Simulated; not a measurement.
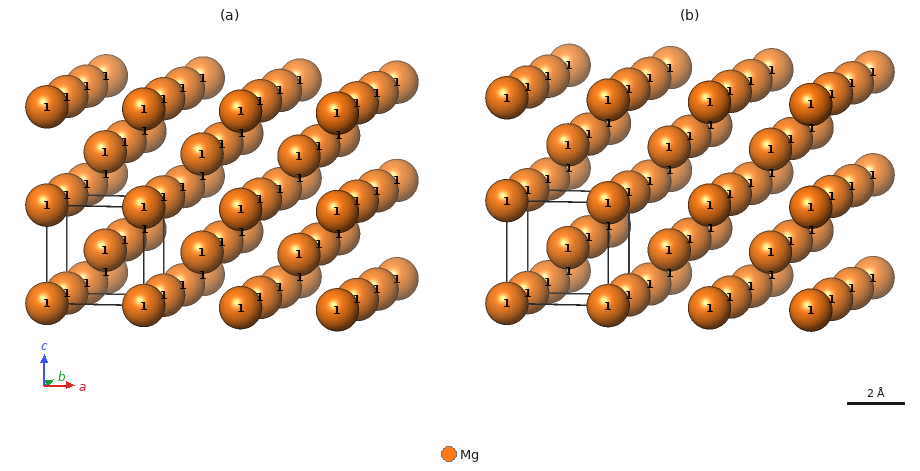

Left: a symmetric starting cell of Mg (made from another compound by putting Mg in place of Cd). Right: the same structure after one change, at the same scale. The picture is a spheres-only view of the conventional cell (2 times the calculation's cell), repeated 3 × 3 × 2 with one cell outlined, seen slightly off an axis. Lengths and directions refer to the drawn axes.

Theory: DFT PBE, scalar-relativistic, plane waves, PAW. (plane-wave cutoff 420 eV; k-point mesh 16 × 16 × 16; occupations gaussian; smearing width 0.1 eV; no spin polarisation)

### What was changed?

All lengths are scaled by +4.6 % (volume +14.5 %), the atoms keeping their fractional coordinates. No relaxation follows. The starting cell wasn't computed here and needn't be at equilibrium, so the pressure needn't be due to the change alone.

### How do the computed properties respond?

Among the bonded contacts that change: Mg–Mg 3.052 → 3.193 Å. The space group stays Im-3m (No. 229). The pressure is −2.5 GPa (not all of it need come from the change, since the unchanged cell can be under pressure at this level too). All forces vanish by symmetry.

The PBE single point behind this took 1.4 s on one thread (processor not recorded). The program was a development build.
